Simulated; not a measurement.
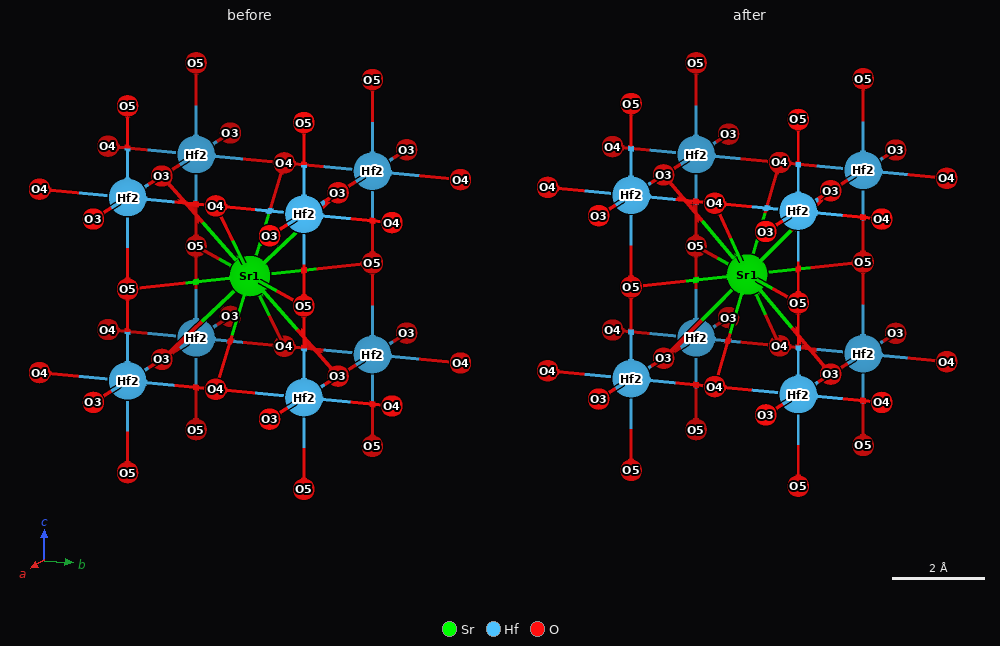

Left: crystalline SrHfO$_{3}$ (built on the measured structure type) at its r2SCAN-relaxed geometry. Right: the same structure after one change, at the same scale. The picture is a ball-and-stick view of the cell of the calculation, seen slightly off an axis.

These are results of DFT, r2SCAN, plane waves, PAW, not measurements. Set-up: plane-wave cutoff 500 eV; k-point mesh 6 × 6 × 6; occupations fixed; no spin polarisation.

### Which change leads from the left to the right?

The cell is strained by 0.0 % along c and −5.2 % across it (volume −10.1 %). The atoms were relaxed with r2SCAN under that strain, and this is a single point on that geometry.

### What does the change do?

Energy change: +126 meV per atom. Pressure: 0.0 GPa before, 24.6 GPa after. The principal stresses (compression positive) are 9.8 GPa along c and 32.0 GPa across it. All forces vanish by symmetry. Among the bonded contacts that change: O–Sr 2.912 → 2.760 to 2.837 Å, Hf–O 2.059 → 1.952 to 2.059 Å. The space group (tolerance 0.01 Å) goes from Pm-3m (No. 221) to P4/mmm (No. 123).

Cost: of two timed runs behind this (r2SCAN single point; inputs of 5 atoms), the shorter took 2.5 s of wall time and the longer 4.3 s, on 4 threads of Arm Neoverse V1. Launch command: `dft run input.yaml --threads 4 --pin off --max-ram 4608MiB --backend cpu --events-out ev --progress --plain --runs-dir out`. The hosts were shared, and the program was a development build.
